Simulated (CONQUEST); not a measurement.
## SrGaSnH: molecular dynamics (part 2 of 4)

SrGaSnH (P3m1, 8 atoms in the cell); Kohn-Sham DFT of a periodic cell, PBEint, PseudoDojo NC PBEsol, no spin polarisation (CONQUEST 1.3); 4×3×2 k-mesh, fermi-dirac of 0.1 eV. The structure derives from an entry of the Crystallography Open Database.

Geometry of the input (Å; fractional positions):
```
4.4829  0.0000  0.0000
0.0000  5.1912  0.0000
0.0000  0.0000  7.7646
Sn 0.0000  0.4521  0.6667
Sn 0.5000  0.4521  0.1667
Sr 0.0000  0.0000  0.0000
Sr 0.5000  0.0000  0.5000
Ga 0.0000  0.6006  0.3333
Ga 0.5000  0.6006  0.8333
H  0.0000  0.9366  0.3333
H  0.5000  0.9366  0.8333
```

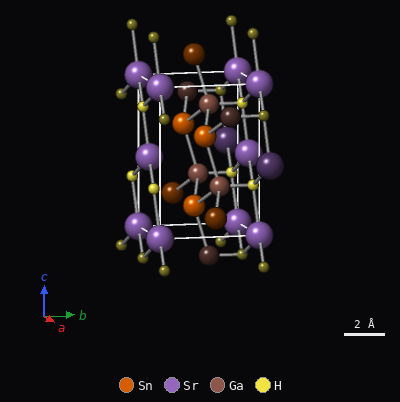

Figure 1. The structure as given in the input (ball-and-stick view of the cell of the calculation, seen slightly off an axis; neighbours outside the cell are drawn fainter).

Log, continued:
```
      PulayMixSC: Starting Pulay mixing, A_up =  0.500 A_dn =  0.500
      PulayMixSC: Spin non-polarised calculation.
          Harris-Foulkes Energy            :      -379.455351037400305 Ha
          Free Energy (E-TS)               :      -379.455588504306206 Ha
      PulayMixSC: Pulay iteration     1 residual:              0.16143E-04
          Harris-Foulkes Energy            :      -379.455345243668944 Ha
          Free Energy (E-TS)               :      -379.455582466807414 Ha
      PulayMixSC: Pulay iteration     2 residual:              0.66621E-05
      PulayMixSC: Reached SCF tolerance of  0.66621E-05 after      2 iterations
      | Number of electrons      =        76.000046
      | GS Energy as E-(1/2)TS   =      -379.455463855238179 Ha
      | Free Energy as E-TS      =      -379.455582466807414 Ha
      |* Harris-Foulkes energy   =      -379.455345243668944 Ha
      |* DFT total energy        =      -379.455343636169346 Ha

      force: Maximum force :        0.01641309(Ha/a0) on atom         5 in y direction
      force: Force Residual:        0.00896454 Ha/a0
      force: Total stress:         -1.77975445    -3.01476209    -1.47647158 GPa
      force: Average pressure:      2.09032937 GPa

      get_E_and_F: Change in energy during last step of electronic optimisation:  0.57937E-05
    integrate_pt: second call

    MD step:      4 KE:         0.02003127 Ha IntEnergy:        -379.45534524 Ha TotalEnergy:        -379.43531397 Ha
    Ionic temperature       :    527.12228036 K
    Maximum force:               0.01641309 Ha/a0
    Force Residual:              0.00896454 Ha/a0
    Energy change:               0.00053435 Ha
    Conserved quantity H'   :   -379.43190663 Ha
    Components of conserved quantity
    Kinetic energy          :      0.02003127 Ha
    Potential energy        :   -379.45534524 Ha
    Nose-Hoover energy      :      0.00377242 Ha

      Simulation cell dimensions:     8.4715 a0 x     9.8099 a0 x    14.6730 a0

      Atomic coordinates (a0)
         Atom         X         Y         Z  Species
            1    8.4677    4.4304    9.7852        1
            2    4.2359    4.4495    2.4533        1
            3    8.4695    9.8012    0.0006        2
            4    4.2297    9.8072    7.3445        2
            5    0.0203    5.8987    4.8770        3
            6    4.2328    5.8848   12.2128        3
            7    8.4339    9.0452    4.9546        4
            8    4.2006    9.1932   12.1045        4
    get_T_and_KE: KE:     0.019852 Ha
    get_T_and_KE: T:    522.417067 K
    get_P_and_stress:  P:     2.409658 GPa
    get_P_and_stress: PV:     0.000000 Ha
    write_md_data: starting

    md_run: iteration     5
    integrate_pt: first call
    update_pos_and_box: starting

    Screened ion int: energy:    -287.172933551647 Ha

      PulayMixSC: Starting Pulay mixing, A_up =  0.500 A_dn =  0.500
      PulayMixSC: Spin non-polarised calculation.
          Harris-Foulkes Energy            :      -379.454738431691908 Ha
          Free Energy (E-TS)               :      -379.454977557452935 Ha
      PulayMixSC: Pulay iteration     1 residual:              0.15171E-04
          Harris-Foulkes Energy            :      -379.454733421675769 Ha
          Free Energy (E-TS)               :      -379.454972281487642 Ha
      PulayMixSC: Pulay iteration     2 residual:              0.65768E-05
      PulayMixSC: Reached SCF tolerance of  0.65768E-05 after      2 iterations
      | Number of electrons      =        76.000045
      | GS Energy as E-(1/2)TS   =      -379.454852851581677 Ha
      | Free Energy as E-TS      =      -379.454972281487642 Ha
      |* Harris-Foulkes energy   =      -379.454733421675769 Ha
      |* DFT total energy        =      -379.454730523584203 Ha

      force: Maximum force :        0.01891696(Ha/a0) on atom         5 in y direction
      force: Force Residual:        0.01012469 Ha/a0
      force: Total stress:         -1.79346617    -3.16822171    -1.47859783 GPa
      force: Average pressure:      2.14676190 GPa

      get_E_and_F: Change in energy during last step of electronic optimisation:  0.50100E-05
    integrate_pt: second call

    MD step:      5 KE:         0.01906743 Ha IntEnergy:        -379.45473342 Ha TotalEnergy:        -379.43566599 Ha
    Ionic temperature       :    501.75892823 K
    Maximum force:               0.01891696 Ha/a0
    Force Residual:              0.01012469 Ha/a0
    Energy change:               0.00061182 Ha
    Conserved quantity H'   :   -379.43189357 Ha
    Components of conserved quantity
    Kinetic energy          :      0.01906743 Ha
    Potential energy        :   -379.45473342 Ha
    Nose-Hoover energy      :      0.00411640 Ha

      Simulation cell dimensions:     8.4715 a0 x     9.8099 a0 x    14.6730 a0

      Atomic coordinates (a0)
         Atom         X         Y         Z  Species
            1    8.4668    4.4293    9.7860        1
            2    4.2359    4.4530    2.4552        1
            3    8.4690    9.7991    0.0008        2
            4    4.2282    9.8066    7.3465        2
            5    0.0252    5.9003    4.8736        3
            6    4.2320    5.8831   12.2092        3
            7    8.4251    9.0157    4.9693        4
            8    4.1923    9.1950   12.0758        4
    get_T_and_KE: KE:     0.018900 Ha
    get_T_and_KE: T:    497.344504 K
    get_P_and_stress:  P:     2.450765 GPa
    get_P_and_stress: PV:     0.000000 Ha
    write_md_data: starting

    md_run: iteration     6
    integrate_pt: first call
    update_pos_and_box: starting

    Screened ion int: energy:    -287.166305944909 Ha

      PulayMixSC: Starting Pulay mixing, A_up =  0.500 A_dn =  0.500
      PulayMixSC: Spin non-polarised calculation.
          Harris-Foulkes Energy            :      -379.454085283303016 Ha
          Free Energy (E-TS)               :      -379.454326878816630 Ha
      PulayMixSC: Pulay iteration     1 residual:              0.15305E-04
          Harris-Foulkes Energy            :      -379.454080517327782 Ha
          Free Energy (E-TS)               :      -379.454321576075870 Ha
      PulayMixSC: Pulay iteration     2 residual:              0.75241E-05
      PulayMixSC: Reached SCF tolerance of  0.75241E-05 after      2 iterations
      | Number of electrons      =        76.000047
      | GS Energy as E-(1/2)TS   =      -379.454201046701826 Ha
      | Free Energy as E-TS      =      -379.454321576075870 Ha
      |* Harris-Foulkes energy   =      -379.454080517327782 Ha
      |* DFT total energy        =      -379.454072779260628 Ha

      force: Maximum force :        0.02127910(Ha/a0) on atom         5 in y direction
      force: Force Residual:        0.01123935 Ha/a0
      force: Total stress:         -1.80285851    -3.32934579    -1.47341846 GPa
      force: Average pressure:      2.20187425 GPa

      get_E_and_F: Change in energy during last step of electronic optimisation:  0.47660E-05
    integrate_pt: second call

    MD step:      6 KE:         0.01808477 Ha IntEnergy:        -379.45408052 Ha TotalEnergy:        -379.43599574 Ha
    Ionic temperature       :    475.90031369 K
    Maximum force:               0.02127910 Ha/a0
    Force Residual:              0.01123935 Ha/a0
    Energy change:               0.00065290 Ha
    Conserved quantity H'   :   -379.43187934 Ha
    Components of conserved quantity
    Kinetic energy          :      0.01808477 Ha
    Potential energy        :   -379.45408052 Ha
    Nose-Hoover energy      :      0.00443740 Ha

      Simulation cell dimensions:     8.4715 a0 x     9.8099 a0 x    14.6730 a0

      Atomic coordinates (a0)
         Atom         X         Y         Z  Species
            1    8.4659    4.4282    9.7867        1
            2    4.2360    4.4565    2.4570        1
            3    8.4685    9.7970    0.0009        2
            4    4.2267    9.8060    7.3484        2
            5    0.0301    5.9018    4.8703        3
            6    4.2313    5.8813   12.2057        3
            7    8.4166    8.9898    4.9834        4
            8    4.1843    9.1968   12.0483        4
    get_T_and_KE: KE:     0.017929 Ha
    get_T_and_KE: T:    471.796530 K
    get_P_and_stress:  P:     2.490261 GPa
    get_P_and_stress: PV:     0.000000 Ha
    write_md_data: starting

    md_run: iteration     7
    integrate_pt: first call
    update_pos_and_box: starting

    Screened ion int: energy:    -287.160475407367 Ha

      PulayMixSC: Starting Pulay mixing, A_up =  0.500 A_dn =  0.500
      PulayMixSC: Spin non-polarised calculation.
          Harris-Foulkes Energy            :      -379.453432303188606 Ha
          Free Energy (E-TS)               :      -379.453677178908663 Ha
      PulayMixSC: Pulay iteration     1 residual:              0.18374E-04
          Harris-Foulkes Energy            :      -379.453426866209782 Ha
          Free Energy (E-TS)               :      -379.453670516723889 Ha
      PulayMixSC: Pulay iteration     2 residual:              0.11522E-04
          Harris-Foulkes Energy            :      -379.453419084577490 Ha
          Free Energy (E-TS)               :      -379.453663323018247 Ha
      PulayMixSC: Pulay iteration     3 residual:              0.38777E-05
      PulayMixSC: Reached SCF tolerance of  0.38777E-05 after      3 iterations
      | Number of electrons      =        76.000061
      | GS Energy as E-(1/2)TS   =      -379.453541203797897 Ha
      | Free Energy as E-TS      =      -379.453663323018247 Ha
      |* Harris-Foulkes energy   =      -379.453419084577490 Ha
      |* DFT total energy        =      -379.453418090895411 Ha

      force: Maximum force :        0.02314137(Ha/a0) on atom         5 in y direction
      force: Force Residual:        0.01217253 Ha/a0
      force: Total stress:         -1.83408814    -3.47025290    -1.49754098 GPa
      force: Average pressure:      2.26729401 GPa

      get_E_and_F: Change in energy during last step of electronic optimisation:  0.77816E-05
    integrate_pt: second call

    MD step:      7 KE:         0.01712118 Ha IntEnergy:        -379.45341908 Ha TotalEnergy:        -379.43629790 Ha
    Ionic temperature       :    450.54336289 K
    Maximum force:               0.02314137 Ha/a0
    Force Residual:              0.01217253 Ha/a0
    Energy change:               0.00066143 Ha
    Conserved quantity H'   :   -379.43186050 Ha
    Components of conserved quantity
    Kinetic energy          :      0.01712118 Ha
    Potential energy        :   -379.45341908 Ha
    Nose-Hoover energy      :      0.00473445 Ha

      Simulation cell dimensions:     8.4715 a0 x     9.8099 a0 x    14.6730 a0

      Atomic coordinates (a0)
         Atom         X         Y         Z  Species
            1    8.4649    4.4270    9.7875        1
            2    4.2360    4.4599    2.4589        1
            3    8.4680    9.7950    0.0010        2
            4    4.2252    9.8054    7.3503        2
            5    0.0349    5.9032    4.8670        3
            6    4.2306    5.8795   12.2022        3
            7    8.4084    8.9680    4.9969        4
            8    4.1766    9.1986   12.0220        4
    get_T_and_KE: KE:     0.016977 Ha
    get_T_and_KE: T:    446.757361 K
    get_P_and_stress:  P:     2.540375 GPa
    get_P_and_stress: PV:     0.000000 Ha
    write_md_data: starting

    md_run: iteration     8
    integrate_pt: first call
    update_pos_and_box: starting

    Screened ion int: energy:    -287.155655326182 Ha

      PulayMixSC: Starting Pulay mixing, A_up =  0.500 A_dn =  0.500
      PulayMixSC: Spin non-polarised calculation.
          Harris-Foulkes Energy            :      -379.452796303376431 Ha
          Free Energy (E-TS)               :      -379.453043398595639 Ha
      PulayMixSC: Pulay iteration     1 residual:              0.12289E-04
          Harris-Foulkes Energy            :      -379.452792217997739 Ha
          Free Energy (E-TS)               :      -379.453040220840023 Ha
      PulayMixSC: Pulay iteration     2 residual:              0.75315E-05
      PulayMixSC: Reached SCF tolerance of  0.75315E-05 after      2 iterations
      | Number of electrons      =        76.000046
      | GS Energy as E-(1/2)TS   =      -379.452916219418910 Ha
      | Free Energy as E-TS      =      -379.453040220840023 Ha
      |* Harris-Foulkes energy   =      -379.452792217997739 Ha
      |* DFT total energy        =      -379.452784143522877 Ha

      force: Maximum force :        0.02415526(Ha/a0) on atom         5 in y direction
      force: Force Residual:        0.01292751 Ha/a0
      force: Total stress:         -1.84800229    -3.56029777    -1.50204351 GPa
      force: Average pressure:      2.30344786 GPa

      get_E_and_F: Change in energy during last step of electronic optimisation:  0.40854E-05
    integrate_pt: second call

    MD step:      8 KE:         0.01621274 Ha IntEnergy:        -379.45279222 Ha TotalEnergy:        -379.43657948 Ha
    Ionic temperature       :    426.63783170 K
    Maximum force:               0.02415526 Ha/a0
    Force Residual:              0.01292751 Ha/a0
    Energy change:               0.00062687 Ha
    Conserved quantity H'   :   -379.43184503 Ha
    Components of conserved quantity
    Kinetic energy          :      0.01621274 Ha
    Potential energy        :   -379.45279222 Ha
    Nose-Hoover energy      :      0.00500753 Ha

      Simulation cell dimensions:     8.4715 a0 x     9.8099 a0 x    14.6730 a0

      Atomic coordinates (a0)
         Atom         X         Y         Z  Species
            1    8.4640    4.4259    9.7882        1
            2    4.2361    4.4633    2.4607        1
            3    8.4676    9.7930    0.0011        2
            4    4.2238    9.8049    7.3522        2
            5    0.0397    5.9045    4.8638        3
            6    4.2299    5.8776   12.1987        3
            7    8.4005    8.9509    5.0098        4
            8    4.1692    9.2002   11.9973        4
    get_T_and_KE: KE:     0.016081 Ha
    get_T_and_KE: T:    423.164709 K
    get_P_and_stress:  P:     2.562108 GPa
    get_P_and_stress: PV:     0.000000 Ha
    write_md_data: starting

    md_run: iteration     9
    integrate_pt: first call
    update_pos_and_box: starting

    Screened ion int: energy:    -287.152034857633 Ha

      PulayMixSC: Starting Pulay mixing, A_up =  0.500 A_dn =  0.500
      PulayMixSC: Spin non-polarised calculation.
          Harris-Foulkes Energy            :      -379.452249675663211 Ha
          Free Energy (E-TS)               :      -379.452499721211723 Ha
      PulayMixSC: Pulay iteration     1 residual:              0.19192E-04
          Harris-Foulkes Energy            :      -379.452238684403824 Ha
          Free Energy (E-TS)               :      -379.452491482018615 Ha
      PulayMixSC: Pulay iteration     2 residual:              0.15137E-04
          Harris-Foulkes Energy            :      -379.452227441611512 Ha
          Free Energy (E-TS)               :      -379.452478738219440 Ha
      PulayMixSC: Pulay iteration     3 residual:              0.23484E-05
      PulayMixSC: Reached SCF tolerance of  0.23484E-05 after      3 iterations
      | Number of electrons      =        76.000061
      | GS Energy as E-(1/2)TS   =      -379.452353089915448 Ha
      | Free Energy as E-TS      =      -379.452478738219440 Ha
      |* Harris-Foulkes energy   =      -379.452227441611512 Ha
      |* DFT total energy        =      -379.452227322139549 Ha

      force: Maximum force :        0.02609582(Ha/a0) on atom         5 in y direction
      force: Force Residual:        0.01373655 Ha/a0
      force: Total stress:         -1.91130249    -3.64223229    -1.53296810 GPa
      force: Average pressure:      2.36216763 GPa

      get_E_and_F: Change in energy during last step of electronic optimisation:  0.11243E-04
    integrate_pt: second call

    MD step:      9 KE:         0.01539428 Ha IntEnergy:        -379.45222744 Ha TotalEnergy:        -379.43683316 Ha
    Ionic temperature       :    405.10002810 K
    Maximum force:               0.02609582 Ha/a0
    Force Residual:              0.01373655 Ha/a0
    Energy change:               0.00056478 Ha
    Conserved quantity H'   :   -379.43182563 Ha
    Components of conserved quantity
    Kinetic energy          :      0.01539428 Ha
    Potential energy        :   -379.45222744 Ha
    Nose-Hoover energy      :      0.00525748 Ha

      Simulation cell dimensions:     8.4715 a0 x     9.8099 a0 x    14.6730 a0

      Atomic coordinates (a0)
         Atom         X         Y         Z  Species
            1    8.4632    4.4248    9.7890        1
            2    4.2361    4.4667    2.4625        1
            3    8.4671    9.7910    0.0013        2
            4    4.2224    9.8044    7.3540        2
            5    0.0445    5.9057    4.8606        3
            6    4.2292    5.8758   12.1953        3
            7    8.3929    8.9387    5.0220        4
            8    4.1621    9.2018   11.9742        4
    get_T_and_KE: KE:     0.015274 Ha
    get_T_and_KE: T:    401.924017 K
    get_P_and_stress:  P:     2.607845 GPa
    get_P_and_stress: PV:     0.000000 Ha
    write_md_data: starting

    md_run: iteration    10
    integrate_pt: first call
    update_pos_and_box: starting

    Screened ion int: energy:    -287.149752368909 Ha
```

The PBEint dynamics run behind this needed 3.7 min of wall time on one thread of Intel Xeon Platinum 8488C (Sapphire Rapids). The command was `Conquest`. The host was shared with other jobs, which can slow a run.
